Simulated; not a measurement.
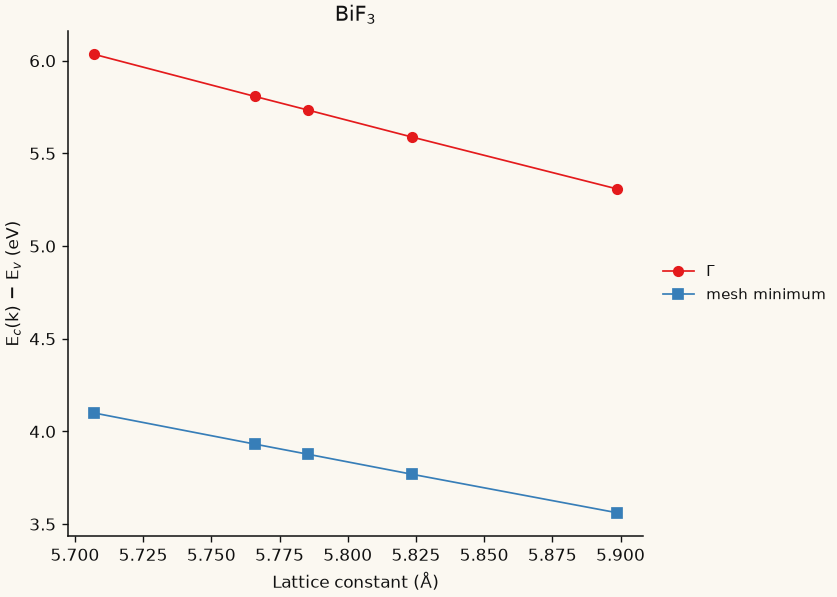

Lowest conduction level at Γ, counted from the valence-band top at W, and the lowest one over the whole k mesh (the mesh minimum, which lies off that point).

System: BiF$_{3}$, space group Fm-3m, 4 atoms in the primitive cell. The cell is scaled at fixed shape and fractional positions. LDA, built-in PAW set, no spin polarisation, no spin-orbit coupling, 8×8×8 k mesh, 420 eV cutoff, Fermi-Dirac smearing of 0.01 eV.

Question: How does each level move from a = 5.707 Å to a = 5.899 Å?

Answer: Γ falls by 0.72 eV and the mesh minimum falls by 0.54 eV.

Question: What are the deformation potentials dE/d ln V?

Answer: Straight lines against ln V have slopes of −7.3 eV at Γ and −5.4 eV at the mesh minimum.

The values:
| cell | Γ (eV) | mesh minimum (eV) | pressure (GPa) |
| --- | --- | --- | --- |
| a = 5.707 Å | 6.03 | 4.10 | −6.4 |
| a = 5.766 Å | 5.81 | 3.93 | −10.2 |
| a = 5.785 Å | 5.73 | 3.88 | −11.3 |
| a = 5.824 Å | 5.59 | 3.77 | −13.3 |
| a = 5.899 Å | 5.31 | 3.56 | −16.6 |

The PAW data sets were made with another functional. Spin-orbit coupling is left out, which matters for Bi.

Run times: 5 timed runs behind this (inputs of 4 atoms) took 3.1 to 25 s of wall time each (median 3.6 s), on one thread of Arm Neoverse V1 or Arm Neoverse V2. Launch command: `dft run input.yaml --threads 1 --pin off --max-ram 4096MiB --backend cpu --events-out ev --progress --plain --runs-dir out`. The hosts were shared, and the program was a development build.
